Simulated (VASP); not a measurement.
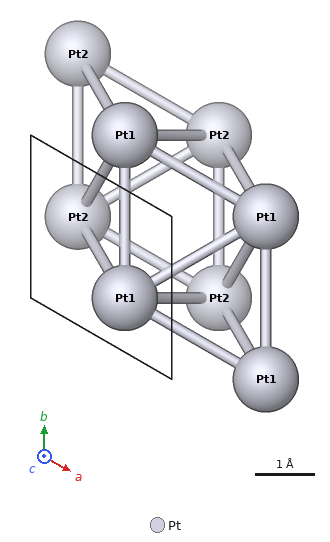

The input geometry of the first run (ball-and-stick view of the cell of the calculation, repeated 2 × 2 × 1, along the c axis; atoms are numbered from 1 in the order of the input). An atom can appear more than once, as a periodic image. Near neighbours in the periodic cell (some may lie outside the picture): Pt has 12 Pt at 2.80 to 3.10 Å.

## From Pt to W

System: Pt (2 atoms in the cell).
Method of the first run: Kohn-Sham DFT of a periodic cell, PBEsol, VASP PAW PBE potentials, recommended, no spin polarisation (VASP 6.6.1).
System of the second run: W (P6₃/mmc, 2 atoms in the cell).

On the first run: The structure derives from a Materials Project entry. On the second run: The structure derives from a Materials Project entry. It belongs to a series of runs on one base structure; here: Pt replaced by W, lengths x 1.115, a random strain, with a shift of the atoms where the space group lets them move. 

INCAR, the first run:
```
SYSTEM = Pt
PREC = Accurate
ENCUT = 520
EDIFF = 1E-6
ISMEAR = 0
SIGMA = 0.1
LREAL = .FALSE.
LASPH = .TRUE.
NELM = 100
ALGO = Fast
ISIF = 2
LWAVE = .FALSE.
LCHARG = .FALSE.
GGA = PS
NBANDS = 17
```

KPOINTS, the first run:
```
regular mesh
0
G
  18 18 10
  0 0 0
```

POSCAR, the first run:
```
Pt
1.0
    2.8040080660      0.0000000000      0.0000000000
   -1.4020040330      2.4283422175      0.0000000000
    0.0000000000      0.0000000000      5.2986625638
Pt
2
Direct
    0.6666666700      0.3333333300      0.7500000000
    0.3333333300      0.6666666700      0.2500000000
```

Command:
```bash
cat potpaw_PBE.64/Pt/POTCAR > POTCAR
mpirun -np 1 vasp_std > vasp.out
```

Hardware: 1 thread of Intel Xeon (Sapphire Rapids), 360 GiB of memory available, shared host.

OSZICAR and lines of OUTCAR (the first run):
```
N       E                     dE             d eps       ncg     rms          rms(c)
DAV:   1     0.969627749763E+02    0.96963E+02   -0.10253E+04  7556   0.111E+03
DAV:   2    -0.121875358192E+02   -0.10915E+03   -0.10337E+03  8212   0.234E+02
DAV:   3    -0.140777177067E+02   -0.18902E+01   -0.18580E+01  9315   0.303E+01
DAV:   4    -0.140881466307E+02   -0.10429E-01   -0.10426E-01  8881   0.234E+00
DAV:   5    -0.140882603915E+02   -0.11376E-03   -0.11376E-03  9447   0.260E-01    0.117E+01
RMM:   6    -0.131863057782E+02    0.90195E+00   -0.15795E+00  7562   0.901E+00    0.595E+00
RMM:   7    -0.131405899302E+02    0.45716E-01   -0.17126E-01  7806   0.295E+00    0.295E+00
RMM:   8    -0.131359338412E+02    0.46561E-02   -0.25827E-02  7862   0.120E+00    0.907E-01
RMM:   9    -0.131347069390E+02    0.12269E-02   -0.40471E-03  8215   0.460E-01    0.157E-01
RMM:  10    -0.131347160001E+02   -0.90611E-05   -0.34286E-04  8452   0.120E-01    0.594E-02
RMM:  11    -0.131347175039E+02   -0.15038E-05   -0.63062E-05  8398   0.547E-02    0.110E-02
RMM:  12    -0.131347175326E+02   -0.28673E-07   -0.12775E-05  8240   0.238E-02    0.253E-03
RMM:  13    -0.131347178311E+02   -0.29848E-06   -0.29505E-06  6285   0.104E-02
   1 F= -.13134718E+02 E0= -.13125801E+02  d E =-.178331E-01
[... from OUTCAR:]
  free energy    TOTEN  =       -13.13471783 eV
  energy without entropy =      -13.11688478  energy(sigma->0) =      -13.12580131
 E-fermi :   7.9010     XC(G=0): -12.5638     alpha+bet :-13.8893
  free  energy   TOTEN  =       -13.1347178311 eV
  energy  without entropy=      -13.1168847790  energy(sigma->0) =      -13.12580131
```

For the second run the input was changed thus:
```diff
-SYSTEM = Pt
+SYSTEM = W
-EDIFF = 1E-6
+EDIFF = 1E-7
-ALGO = Fast
+ALGO = Normal
-NBANDS = 17
+NBANDS = 21
-  18 18 10
+  6 6 4
-Pt
+W
-    2.8040080660      0.0000000000      0.0000000000
-   -1.4020040330      2.4283422175      0.0000000000
-    0.0000000000      0.0000000000      5.2986625638
-Pt
+    3.1123194455      0.0000000000      0.0000000000
+   -1.5561597228      2.6953477045      0.0000000000
+    0.0000000000      0.0000000000      5.3224291524
+W
```

Predict how the results change.

The total energies belong to different systems, so their difference says nothing on which is more stable or more accurate. The pressure goes from −28.24 to −49.39 GPa. The volume per atom goes from 18.04 to 22.32 Å³. The number of SCF iterations is the same. The irreducible k-points go from 222 to 21. The plane waves at Γ go from 985.0 to 1216.0. On the same kind of shared host the second run took about 0.19 times as long.

OSZICAR and lines of OUTCAR (the second run):
```
N       E                     dE             d eps       ncg     rms          rms(c)
DAV:   1     0.296330665056E+03    0.29633E+03   -0.17455E+04   882   0.146E+03
DAV:   2    -0.158279508317E+02   -0.31216E+03   -0.30524E+03   975   0.445E+02
DAV:   3    -0.258327043609E+02   -0.10005E+02   -0.96594E+01  1080   0.788E+01
DAV:   4    -0.259810046478E+02   -0.14830E+00   -0.14732E+00   933   0.985E+00
DAV:   5    -0.259826022338E+02   -0.15976E-02   -0.15976E-02   980   0.115E+00    0.162E+01
DAV:   6    -0.242675655198E+02    0.17150E+01   -0.30147E+00   948   0.137E+01    0.400E+00
DAV:   7    -0.239859204404E+02    0.28165E+00   -0.76595E-01  1001   0.614E+00    0.140E+00
DAV:   8    -0.239690150727E+02    0.16905E-01   -0.16080E-02   923   0.938E-01    0.255E-01
DAV:   9    -0.239687337273E+02    0.28135E-03   -0.84179E-04  1158   0.211E-01    0.575E-02
DAV:  10    -0.239687517607E+02   -0.18033E-04   -0.17888E-05   917   0.284E-02    0.191E-02
DAV:  11    -0.239687491583E+02    0.26024E-05   -0.11219E-05   950   0.263E-02    0.186E-03
DAV:  12    -0.239687490149E+02    0.14341E-06   -0.13792E-07   708   0.320E-03    0.356E-04
DAV:  13    -0.239687490325E+02   -0.17641E-07   -0.15853E-08   471   0.122E-03
   1 F= -.23968749E+02 E0= -.23964942E+02  d E =-.761384E-02
[... from OUTCAR:]
  free energy    TOTEN  =       -23.96874903 eV
  energy without entropy =      -23.96113520  energy(sigma->0) =      -23.96494211
 E-fermi :   6.6075     XC(G=0): -11.9171     alpha+bet :-12.9396
  free  energy   TOTEN  =       -23.9687490325 eV
  energy  without entropy=      -23.9611351956  energy(sigma->0) =      -23.96494211
```

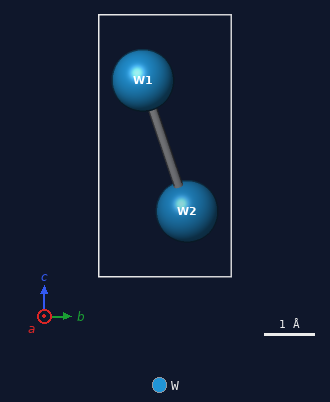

The input structure of the second run (ball-and-stick view of the cell of the calculation, along the a axis; atoms are numbered from 1 in the order of the input). An atom can appear more than once, as a periodic image.

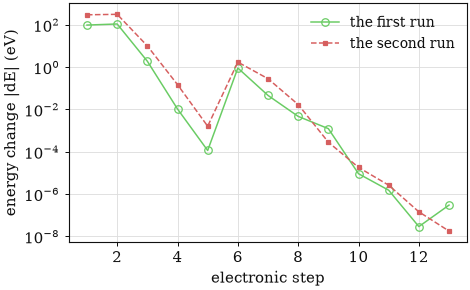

Convergence of the two runs: energy change |dE| against the electronic step. The first run takes 13 steps in all, and the second run takes 13.

The two runs side by side:

| quantity | the first run | the second run |
| --- | --- | --- |
| outcome | converged | converged |
| free energy per atom (eV) | −6.5674 | −11.9844 |
| energy per atom, smearing taken to zero (eV) | −6.5629 | −11.9825 |
| gap on the mesh (eV) | 0.00 | 0.00 |
| pressure (GPa) | −28.24 | −49.39 |
| volume per atom (Å³) | 18.04 | 22.32 |
| largest force (eV/Å) | 0.000 | 0.000 |
| SCF iterations | 13 | 13 |
| irreducible k-points | 222 | 21 |
| plane waves at Γ | 985 | 1216 |

For the first run: Spin–orbit coupling is left out, which matters for Pt. The cell is under a tension of 28 GPa at this level, so it is not at its volume of zero pressure. For the second run: Spin–orbit coupling is left out, which matters for W. The cell is under a tension of 49 GPa at this level, so it is not at its volume of zero pressure.

Of two timed runs behind this (PBEsol single point; inputs of 2 atoms), the shorter took 16 s of wall time and the longer 88 s, on one MPI rank of Intel Xeon Platinum 8488C (Sapphire Rapids). The machines were shared with other jobs.
